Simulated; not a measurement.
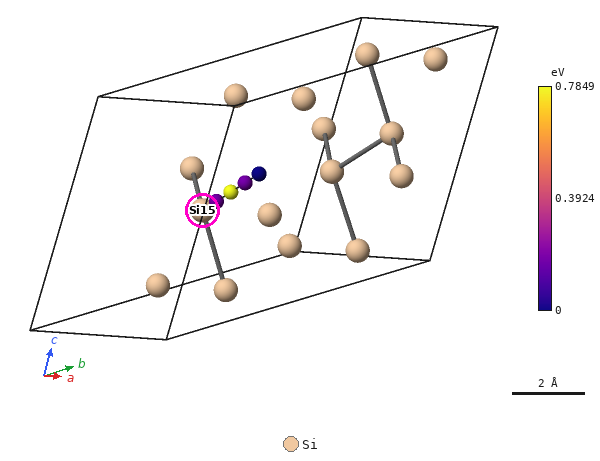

NEB run on a defect cell of composition Si with a Si vacancy (15 atoms in the cell). Images are numbered from 0 (start) to 4 (end). The start is drawn whole; smaller spheres mark the moving atoms (Si) in the later images, joined by lines and coloured by the energy of the image relative to the start. The picture is a ball-and-stick view of the reduced simulation cell (origin moved), seen from a free direction. The moving atom is ringed, with any periodic copies. Lengths and directions refer to the drawn axes. Bonds to atoms that aren't drawn are left out.

All numbers below come from DFT, PAW plane waves, PBE. Run with plane-wave cutoff 420 eV; k-point mesh 2 × 2 × 2; Gaussian smearing 0.1 eV; 3 movable images; climbing image; force threshold 0.1 eV/Å; iteration limit 40.

**Describe the path and its energy.**

It is a vacancy jump: a nearby atom moves into the empty site and leaves its own site empty. A Si atom travels furthest, 2.26 Å from end to end, along [1 1 1], on a straight line. At the highest image its nearest neighbour (Si) is 2.89 Å away, against 2.36 Å at the start, and the surrounding atoms stand up to 0.05 Å off the mean of their end positions. Breaking: 3 Si–Si (2.36 → 3.75–3.76 Å). Forming: 3 Si–Si (3.75–3.76 → 2.36 Å). The barrier is about 0.78 eV in both directions, with image 2 at the top; the ends have the same energy. The band converged in 3 iterations. The largest component of the band force went from 0.54 to 0.033 eV/Å. The climbing image converged on the top of the path. Its curvatures weren't checked. The force threshold of 0.1 eV/Å is loose, so the barrier is approximate.

Limits of the set-up: the k-point mesh may be coarse for a cell with partly filled bands; the periodic images lie only 7.7 Å apart, so the values are limited by the cell's size.

Cost: 37 s on 4 threads of Arm Neoverse V1 (shared host), peak memory 1.1 GiB.
